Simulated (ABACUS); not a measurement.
Run report: Ge, band-structure run (part 3 of 3)

Ge (12 atoms in the cell); Kohn-Sham DFT of a periodic cell, LDA, PseudoDojo NC SR 0.4.1 LDA stringent, no spin polarisation (ABACUS 3.10.1); cutoff 1687.11 eV, fermi-dirac of 0.05 eV. The structure derives from an entry of the Crystallography Open Database. It belongs to a series of runs on one base structure; here: bands on the converged density.

Geometry of the input (Å; fractional positions):
```
5.9300  0.0000  0.0000
0.0000  5.9300  0.0000
0.0000  0.0000  6.9800
Ge 0.3750  0.1667  0.7500
Ge 0.3333  0.8750  0.5000
Ge 0.6250  0.8333  0.2500
Ge 0.6667  0.1250  0.0000
Ge 0.8750  0.3333  0.5000
Ge 0.8333  0.6250  0.7500
Ge 0.1250  0.6667  0.0000
Ge 0.1667  0.3750  0.2500
Ge 0.5750  0.4250  0.2500
Ge 0.9250  0.9250  0.5000
Ge 0.4250  0.5750  0.7500
Ge 0.0750  0.0750  0.0000
```

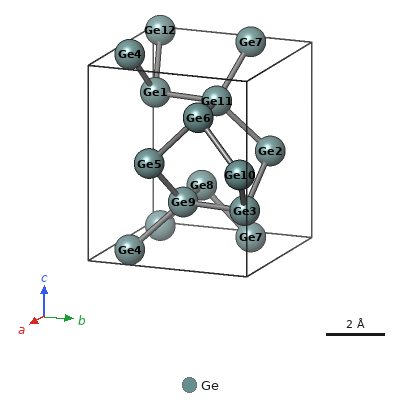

Figure 1. The structure as given in the input (ball-and-stick view of the cell of the calculation, seen slightly off an axis; atoms are numbered from 1 in the order of the input). An atom can appear more than once, as a periodic image.

## Output, continued
```
      69       -13.3673      0.0350877
      70       -13.3621      0.0350877
      71       -13.3609      0.0350877
      72       -13.3485      0.0350877
      73       -13.3420      0.0350877
      74       -13.3391      0.0350877
      75       -13.3327      0.0350877
      76       -13.3306      0.0350877
      77       -13.3178      0.0350877
      78       -13.3127      0.0350877
      79       -13.3048      0.0350877
      80       -13.3002      0.0350877
      81       -13.2946      0.0350877
      82       -13.2909      0.0350877
      83       -13.2846      0.0350877
      84       -13.2834      0.0350877
      85       -13.2766      0.0350877
      86       -13.2754      0.0350877
      87       -13.2736      0.0350877
      88       -13.2661      0.0350877
      89       -13.2529      0.0350877
      90       -13.2416      0.0350877
      91       -13.2370      0.0350877
      92       -13.2361      0.0350877
      93       -13.2260      0.0350877
      94       -13.2191      0.0350877
      95       -13.2058      0.0350877
      96       -13.1989      0.0350877
      97       -13.1905      0.0350877
      98       -13.1883      0.0350877
      99       -13.1837      0.0350877
     100       -13.1830      0.0350877
     101       -13.1824      0.0350877
     102       -13.1745      0.0350877
     103       -13.1700      0.0350877
     104       -13.1696      0.0350877
     105       -13.1549      0.0350877
     106       -13.1450      0.0350877
     107       -13.1274      0.0350877
     108       -13.1228      0.0350877
     109       -1.42397      0.0350877
     110       0.402492      0.0350877
     111       0.982637      0.0350877
     112        1.11283      0.0350877
     113        1.89584      0.0350877
     114        2.25008      0.0350877
     115        3.19527      0.0350877
     116        3.69650      0.0350877
     117        4.10963      0.0350877
     118        4.68603      0.0350877
     119        5.75712      0.0350877
     120        6.10904      0.0350877
     121        6.68683      0.0350877
     122        7.22037      0.0350877
     123        7.69582      0.0350877
     124        8.11519      0.0350877
     125        8.21498      0.0350877
     126        8.71330      0.0350877
     127        8.91334      0.0350877
     128        9.12630      0.0350877
     129        9.36193      0.0350877
     130        9.65937      0.0350877
     131        10.2143      0.0350877
     132        10.6327      0.0350864
     133        12.4549    1.40053e-13
     134        13.2119    3.72015e-20
     135        13.2664    1.25209e-20
     136        13.5535    4.01560e-23
     137        13.5772    2.50181e-23
     138        14.1318    3.81070e-28
     139        14.6177    2.29407e-32
     140        14.9288    4.55341e-35
     141        15.0687    2.77039e-36
     142        15.2844    3.71287e-38
     143        15.3968    3.91949e-39
     144        15.4337    1.87160e-39
     145        15.7766    1.96730e-42
     146        16.0912    3.64528e-45
     147        16.6275    8.00470e-50
     148        16.8582    7.93950e-52
     149        17.5286    1.19176e-57
     150        17.5982    2.96581e-58
     151        17.8284    2.96829e-60
     152        17.9295    3.92995e-61
     153        18.0507    3.48075e-62
     154        18.4179    2.24865e-65
     155        18.5596    1.32262e-66
     156        19.1161    1.94058e-71
     157        19.1933    4.13919e-72
     158        19.3835    9.23174e-74
     159        20.0816    7.97354e-80
     160        20.4466    5.38470e-83
     161        20.9875    1.07914e-87
     162        21.1552        0.00000
     163        21.1874        0.00000
     164        21.3862        0.00000
     165        21.7068        0.00000

 5/15 kpoint (Cartesian) = 0.0000 0.056211 0.0000 (38660 pws)
       1       -151.460      0.0350877
       2       -151.460      0.0350877
       3       -151.459      0.0350877
       4       -151.459      0.0350877
       5       -151.459      0.0350877
       6       -151.459      0.0350877
       7       -151.459      0.0350877
       8       -151.459      0.0350877
       9       -151.437      0.0350877
      10       -151.437      0.0350877
      11       -151.437      0.0350877
      12       -151.437      0.0350877
      13       -99.1258      0.0350877
      14       -99.1258      0.0350877
      15       -99.1245      0.0350877
      16       -99.1245      0.0350877
      17       -99.1245      0.0350877
      18       -99.1245      0.0350877
      19       -99.1234      0.0350877
      20       -99.1234      0.0350877
      21       -99.1065      0.0350877
      22       -99.1064      0.0350877
      23       -99.1064      0.0350877
      24       -99.1063      0.0350877
      25       -99.1060      0.0350877
      26       -99.1060      0.0350877
      27       -99.1059      0.0350877
      28       -99.1056      0.0350877
      29       -99.0966      0.0350877
      30       -99.0963      0.0350877
      31       -99.0956      0.0350877
      32       -99.0953      0.0350877
      33       -99.0937      0.0350877
      34       -99.0928      0.0350877
      35       -99.0921      0.0350877
      36       -99.0912      0.0350877
      37       -99.0908      0.0350877
      38       -99.0904      0.0350877
      39       -99.0894      0.0350877
      40       -99.0888      0.0350877
      41       -99.0811      0.0350877
      42       -99.0811      0.0350877
      43       -99.0810      0.0350877
      44       -99.0809      0.0350877
      45       -99.0735      0.0350877
      46       -99.0734      0.0350877
      47       -99.0734      0.0350877
      48       -99.0734      0.0350877
      49       -13.5210      0.0350877
      50       -13.5075      0.0350877
      51       -13.5001      0.0350877
      52       -13.4958      0.0350877
      53       -13.4840      0.0350877
      54       -13.4811      0.0350877
      55       -13.4722      0.0350877
      56       -13.4715      0.0350877
      57       -13.4505      0.0350877
      58       -13.4455      0.0350877
      59       -13.4367      0.0350877
      60       -13.4320      0.0350877
      61       -13.4216      0.0350877
      62       -13.4170      0.0350877
      63       -13.4066      0.0350877
      64       -13.3914      0.0350877
      65       -13.3906      0.0350877
      66       -13.3856      0.0350877
      67       -13.3779      0.0350877
      68       -13.3713      0.0350877
      69       -13.3668      0.0350877
      70       -13.3564      0.0350877
      71       -13.3543      0.0350877
      72       -13.3441      0.0350877
      73       -13.3410      0.0350877
      74       -13.3362      0.0350877
      75       -13.3336      0.0350877
      76       -13.3290      0.0350877
      77       -13.3190      0.0350877
      78       -13.3092      0.0350877
      79       -13.3054      0.0350877
      80       -13.3005      0.0350877
      81       -13.2947      0.0350877
      82       -13.2920      0.0350877
      83       -13.2869      0.0350877
      84       -13.2855      0.0350877
      85       -13.2808      0.0350877
      86       -13.2774      0.0350877
      87       -13.2686      0.0350877
      88       -13.2600      0.0350877
      89       -13.2469      0.0350877
      90       -13.2441      0.0350877
      91       -13.2364      0.0350877
      92       -13.2356      0.0350877
      93       -13.2319      0.0350877
      94       -13.2214      0.0350877
      95       -13.2094      0.0350877
      96       -13.2028      0.0350877
      97       -13.1888      0.0350877
      98       -13.1862      0.0350877
      99       -13.1835      0.0350877
     100       -13.1814      0.0350877
     101       -13.1813      0.0350877
     102       -13.1735      0.0350877
     103       -13.1725      0.0350877
     104       -13.1687      0.0350877
     105       -13.1554      0.0350877
     106       -13.1535      0.0350877
     107       -13.1276      0.0350877
     108       -13.1240      0.0350877
     109       -1.23553      0.0350877
     110     0.00886100      0.0350877
     111        1.09587      0.0350877
     112        1.17942      0.0350877
     113        1.98030      0.0350877
     114        2.23255      0.0350877
     115        3.12330      0.0350877
     116        3.38709      0.0350877
     117        4.12041      0.0350877
     118        4.45365      0.0350877
     119        5.93787      0.0350877
     120        6.20807      0.0350877
     121        6.69971      0.0350877
     122        7.29925      0.0350877
     123        7.96412      0.0350877
     124        8.05409      0.0350877
     125        8.18241      0.0350877
     126        8.98047      0.0350877
     127        9.03603      0.0350877
     128        9.26621      0.0350877
     129        9.52943      0.0350877
     130        9.87326      0.0350877
     131        10.5554      0.0350874
     132        10.6193      0.0350867
     133        11.9176    6.49576e-09
     134        13.0772    5.50902e-19
     135        13.3512    2.29606e-21
     136        13.5575    3.70561e-23
     137        13.8424    1.24171e-25
     138        14.1816    1.40638e-28
     139        14.4792    3.65581e-31
     140        14.6412    1.43110e-32
     141        14.9003    8.03970e-35
     142        15.1114    1.18126e-36
     143        15.2259    1.19499e-37
     144        15.3051    2.45394e-38
     145        15.6756    1.48522e-41
     146        15.7928    1.42305e-42
     147        16.7675    4.86486e-51
     148        16.7845    3.46733e-51
     149        17.3363    5.58211e-56
     150        17.4153    1.15040e-56
     151        17.5717    5.03907e-58
     152        17.8201    3.50185e-60
     153        17.9686    1.79574e-61
     154        18.1912    2.09318e-63
     155        18.9319    7.71237e-70
     156        19.1390    1.22606e-71
     157        19.2060    3.21446e-72
     158        19.5977    1.27075e-75
     159        19.8840    4.14669e-78
     160        20.3533    3.47795e-82
     161        20.4076    1.17466e-82
     162        20.6838    4.68789e-85
     163        20.8443    1.89168e-86
     164        21.2914        0.00000
     165        21.4747        0.00000

 6/15 kpoint (Cartesian) = 0.0000 0.070264 0.0000 (38612 pws)
       1       -151.460      0.0350877
       2       -151.460      0.0350877
       3       -151.459      0.0350877
       4       -151.459      0.0350877
       5       -151.459      0.0350877
       6       -151.459      0.0350877
       7       -151.459      0.0350877
       8       -151.459      0.0350877
       9       -151.437      0.0350877
      10       -151.437      0.0350877
      11       -151.437      0.0350877
      12       -151.437      0.0350877
      13       -99.1258      0.0350877
      14       -99.1258      0.0350877
      15       -99.1245      0.0350877
      16       -99.1245      0.0350877
      17       -99.1245      0.0350877
      18       -99.1245      0.0350877
      19       -99.1234      0.0350877
      20       -99.1234      0.0350877
      21       -99.1065      0.0350877
      22       -99.1064      0.0350877
      23       -99.1064      0.0350877
      24       -99.1063      0.0350877
      25       -99.1060      0.0350877
      26       -99.1060      0.0350877
      27       -99.1058      0.0350877
      28       -99.1057      0.0350877
      29       -99.0966      0.0350877
      30       -99.0965      0.0350877
      31       -99.0955      0.0350877
      32       -99.0954      0.0350877
      33       -99.0935      0.0350877
      34       -99.0930      0.0350877
      35       -99.0920      0.0350877
      36       -99.0915      0.0350877
      37       -99.0907      0.0350877
      38       -99.0904      0.0350877
      39       -99.0893      0.0350877
      40       -99.0890      0.0350877
      41       -99.0811      0.0350877
      42       -99.0811      0.0350877
      43       -99.0810      0.0350877
      44       -99.0809      0.0350877
      45       -99.0734      0.0350877
      46       -99.0734      0.0350877
      47       -99.0734      0.0350877
      48       -99.0734      0.0350877
      49       -13.5168      0.0350877
      50       -13.5095      0.0350877
      51       -13.5004      0.0350877
      52       -13.4990      0.0350877
      53       -13.4839      0.0350877
      54       -13.4823      0.0350877
      55       -13.4724      0.0350877
      56       -13.4723      0.0350877
      57       -13.4468      0.0350877
      58       -13.4441      0.0350877
      59       -13.4325      0.0350877
      60       -13.4296      0.0350877
      61       -13.4181      0.0350877
      62       -13.4180      0.0350877
      63       -13.4095      0.0350877
      64       -13.3981      0.0350877
      65       -13.3921      0.0350877
      66       -13.3907      0.0350877
      67       -13.3738      0.0350877
      68       -13.3702      0.0350877
      69       -13.3683      0.0350877
      70       -13.3562      0.0350877
      71       -13.3511      0.0350877
      72       -13.3451      0.0350877
      73       -13.3378      0.0350877
      74       -13.3329      0.0350877
      75       -13.3308      0.0350877
      76       -13.3246      0.0350877
      77       -13.3204      0.0350877
      78       -13.3118      0.0350877
      79       -13.3071      0.0350877
      80       -13.2975      0.0350877
      81       -13.2968      0.0350877
      82       -13.2927      0.0350877
      83       -13.2869      0.0350877
      84       -13.2862      0.0350877
      85       -13.2858      0.0350877
      86       -13.2787      0.0350877
      87       -13.2598      0.0350877
      88       -13.2528      0.0350877
      89       -13.2476      0.0350877
      90       -13.2418      0.0350877
      91       -13.2393      0.0350877
      92       -13.2377      0.0350877
      93       -13.2325      0.0350877
      94       -13.2242      0.0350877
      95       -13.2127      0.0350877
      96       -13.2095      0.0350877
      97       -13.1861      0.0350877
      98       -13.1840      0.0350877
      99       -13.1825      0.0350877
     100       -13.1798      0.0350877
     101       -13.1790      0.0350877
     102       -13.1744      0.0350877
     103       -13.1744      0.0350877
     104       -13.1683      0.0350877
     105       -13.1596      0.0350877
     106       -13.1569      0.0350877
     107       -13.1274      0.0350877
     108       -13.1254      0.0350877
     109      -0.995013      0.0350877
     110      -0.367236      0.0350877
     111        1.20286      0.0350877
     112        1.24788      0.0350877
     113        2.06193      0.0350877
     114        2.18753      0.0350877
     115        3.01427      0.0350877
     116        3.15198      0.0350877
     117        4.17011      0.0350877
     118        4.29409      0.0350877
     119        6.09256      0.0350877
     120        6.24399      0.0350877
     121        6.84810      0.0350877
     122        7.29456      0.0350877
     123        7.79834      0.0350877
     124        8.02986      0.0350877
     125        8.56542      0.0350877
     126        8.83769      0.0350877
     127        8.87635      0.0350877
     128        9.59271      0.0350877
     129        9.81936      0.0350877
     130        10.3195      0.0350877
     131        10.6103      0.0350869
     132        10.8333      0.0350156
     133        11.8290    3.82114e-08
     134        12.6363    3.71961e-15
     135        13.1425    1.49147e-19
     136        13.2811    9.31922e-21
     137        13.6686    4.01689e-24
     138        13.8075    2.49784e-25
     139        14.3788    2.72382e-30
     140        14.8633    1.68525e-34
     141        15.1301    8.12169e-37
     142        15.1728    3.45756e-37
     143        15.3816    5.30901e-39
     144        15.4369    1.75522e-39
     145        15.5054    4.46037e-40
     146        15.6236    4.19777e-41
     147        16.8639    7.07390e-52
     148        16.9857    6.19138e-53
     149        17.0761    1.01642e-53
     150        17.1686    1.59615e-54
     151        17.4288    8.77595e-57
     152        17.5892    3.54882e-58
     153        17.8843    9.70082e-61
     154        17.9794    1.44941e-61
     155        19.0327    1.02780e-70
     156        19.1888    4.53409e-72
     157        19.4484    2.51792e-74
     158        19.5918    1.43114e-75
     159        19.9660    8.04968e-79
     160        19.9991    4.14569e-79
     161        20.0629    1.15915e-79
     162        20.4267    8.00768e-83
     163        20.4799    2.76758e-83
     164        21.2149        0.00000
     165        21.4368        0.00000

[... levels at 9 further k points ...]

 --------------------------------------------
 !FINAL_ETOT_IS -91247.17133471138 eV
 --------------------------------------------

 Output bands in file: OUT.Ge/BANDS_1.dat
```

Time and hardware: the ABACUS run behind this (12 atoms in its input, one SCF iteration) needed 17 min on 4 MPI ranks of Intel Xeon Platinum 8259CL (Skylake/Cascade Lake). The command was `OMP_NUM_THREADS=1 mpirun -np 4 abacus > log`. The host was shared, so the time is rough.
